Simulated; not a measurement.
Te2Au: several calculations on one system

Part 1: Relaxation

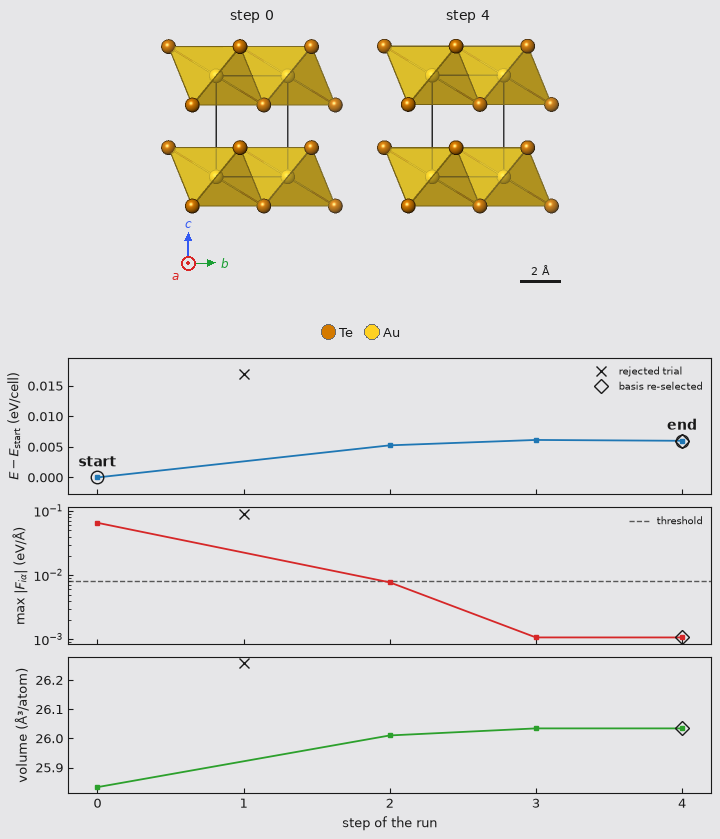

First and last geometry of a relaxation of crystalline Te2Au (set up in C2/m), with the history of the run. Style: polyhedral. Shown: the cell of the calculation, reduced to other axes, along the a axis. Lengths and directions refer to the drawn axes.

Case: relaxed at -2 GPa.

These are results of DFT PBEsol, scalar-relativistic, plane waves, PAW, not measurements. Set-up: plane-wave cutoff 420 eV; k-point mesh 12 × 12 × 8; occupations gaussian; smearing width 0.1 eV; target pressure -2 GPa; no spin polarisation; cell and atoms relaxed; force threshold 0.008 eV/Å; at most 50 steps.

**Did the run converge, and what did it change?**

It converged. The largest moves relative to the cell, 0.010 Å, are those of Te atoms. Au stays in place. The volume changes by +0.8 %, with a 4.182 → 4.188 Å (+0.2 %), b 4.183 → 4.188 Å (+0.1 %), c 5.116 → 5.141 Å (+0.5 %). The space group stays P-3m1 (No. 164). The energy rises by 6.0 meV per cell of the calculation in 2 accepted moves (4 points after the start). With the target pressure of -2 GPa, the enthalpy E + pV changes by −1.5 meV per cell of the calculation. The largest force component goes from 0.065 to 0.0011 eV/Å. Pressure: −1.57 GPa at the start and −2.00 GPa at the end. The line search rejected the trial step at point 1 of the run, counted from 0. At 1 point the geometry stayed and the basis and grid were re-selected for the new cell (energy shift of 0.1 meV per cell of the calculation at most each time).

```tsv
step	E − E(0), meV/atom	largest force component, eV/Å	pressure, GPa	volume, Å³/atom	note
0	0.00	0.0654	-1.57	25.833	
1	5.63	0.0908	-2.40	26.258	rejected
2	1.75	0.0077	-1.95	26.010	
3	2.05	0.0011	-2.00	26.034	
4	2.00	0.0011	-2.00	26.034	same geometry, new basis
```

Part 2: Relaxation

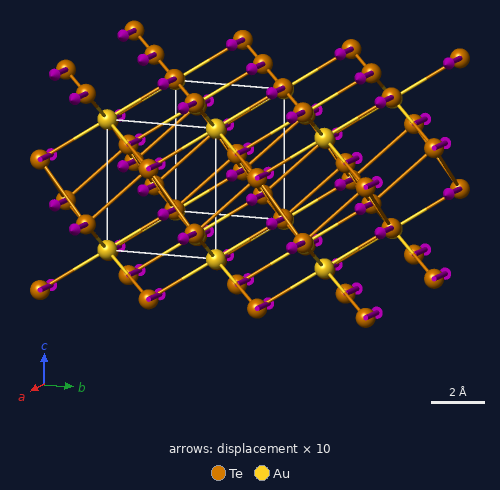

A relaxation of a crystal of Te2Au (set up in C2/m). The starting structure is drawn; purple arrows show the displacements (the part carried along by the change of the cell is left out), magnified 10 times.

A ball-and-stick model of the conventional cell (2 times the calculation's cell), repeated 1 × 2 × 1 with one cell outlined, seen slightly off an axis. Lengths and directions refer to the drawn axes.

Method: DFT PBEsol, scalar-relativistic, plane waves, PAW.

Input file:
```yaml
crystal:
  lattice:
    - [3.5945, -2.2035, 0.0]
    - [3.5945, 2.2035, 0.0]
    - [-0.00354, 0.0, 5.069]
  atoms:
    - { symbol: Te, position: [0.6884, 0.6884, 0.7122] }
    - { symbol: Te, position: [0.3116, 0.3116, 0.2878] }
    - { symbol: Au, position: [0.0, 0.0, 0.0] }
basis:
  ecutwfc: 420
kpoints:
  mp_grid: { grid: [12, 12, 8] }
hamiltonian:
  xc: pbesol
scf:
  occupations: { method: gaussian, width: 0.1 }
output:
  forces: true
  stress: true
  eigenvalues: true
relax:
  adjacent_minimum: "off"
  f_tol: 0.005
  max_steps: 80
  cell: { stress_tol: 0.05 }
```

Launched with:
```bash
dft run input.yaml --threads 1 --pin off --max-ram 2560MiB --backend cpu --events-out ev --progress --plain --runs-dir out
```

Which element moves most?

Tellurium: up to 0.16 Å, against 0.00 Å for gold.

What happened in the run?

After 6 accepted moves (7 points after the start) the energy has fallen by 29.6 meV per atom. Largest force component: 0.11 eV/Å at the start, 0.0009 eV/Å at the end. Pressure: −2.31 GPa at the start and 0.01 GPa at the end. The SCF was repeated once at an unchanged geometry on a basis and grid sized afresh for the cell, which shifted the energy by 0.3 meV per atom at most. The largest moves relative to the cell, 0.16 Å, are those of Te1 and Te2. Te1 goes along −a. Au stays in place. Cell: a 7.189 → 7.195 Å (+0.1 %), b 4.407 → 4.156 Å (−5.7 %), c 5.069 → 5.084 Å (+0.3 %). Volume −5.3 %. Near-neighbour distances that change, for instance: Te1–Te2 3.458 → 3.214 Å, Te1–Au3 2.970 → 2.812 Å, Te1–Au3 (another image) 2.672 → 2.815 Å, Te1–Te2 (another image) 3.205 → 3.220 Å. Among the angles between lasting bonds that change: Te2–Te1–Te2 86.9° → 80.4°, Te2–Te1–Au3 97.7° → 91.6°, Te2–Te1–Au3 86.9° → 91.7°. The space group (tolerance 0.01 Å) goes from C2/m (No. 12) to P-3m1 (No. 164).

Part 3: Series

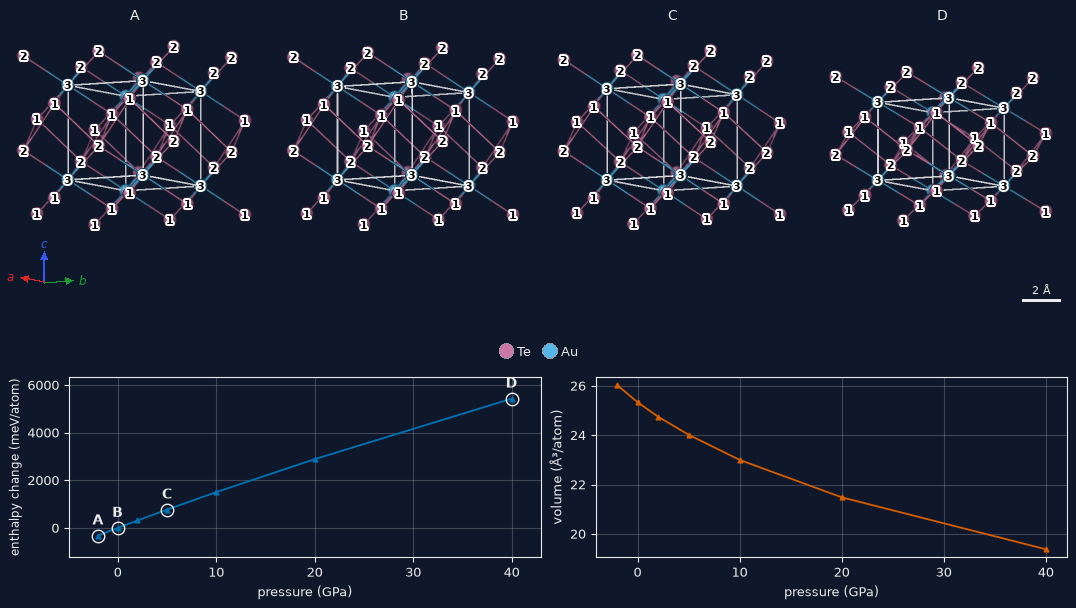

Members of a series of calculations on solid Te₂Au (set up in C2/m), marked on the first curve. A ball-and-stick model of the cell of the calculation, reduced to other axes, seen from a free direction. Lengths and directions refer to the drawn axes.

All numbers below come from DFT PBEsol, scalar-relativistic, plane waves, PAW. Settings: plane-wave cutoff 420 eV; occupations gaussian; smearing width 0.1 eV; no spin polarisation. The k-mesh is chosen for each cell (12×12×8, 12×12×10).

Question: Describe the series.

Answer: The structure is relaxed at several pressures. A (pressure −2.0 GPa): enthalpy change −320 meV/atom, volume 26.03 Å³ per atom. B (pressure 0.0 GPa): enthalpy change 0.0 meV/atom, volume 25.34 Å³ per atom. C (pressure 5.0 GPa): enthalpy change 769 meV/atom, volume 24.02 Å³ per atom. D (pressure 40.0 GPa): enthalpy change 5428 meV/atom, volume 19.38 Å³ per atom. The rest compares A with D. Cell: a = b 4.188 → 3.975 Å (−5.1 %), c 5.141 → 4.248 Å (−17.4 %). Volume −25.6 %. Among the bonded contacts that change: Te–Te 3.262 → 2.851 Å, Au–Te 2.833 → 2.627 Å.

Run times: 7 of the runs behind this (inputs of 3 atoms) took 88 s to 5.5 min of wall time each (median 2.5 min), on one thread of AMD EPYC 9R45 (Zen 5) or Arm Neoverse V2. Of these: PBEsol cell relaxation, 88 s. The hosts were shared, so the times are rough. The program was a development build.
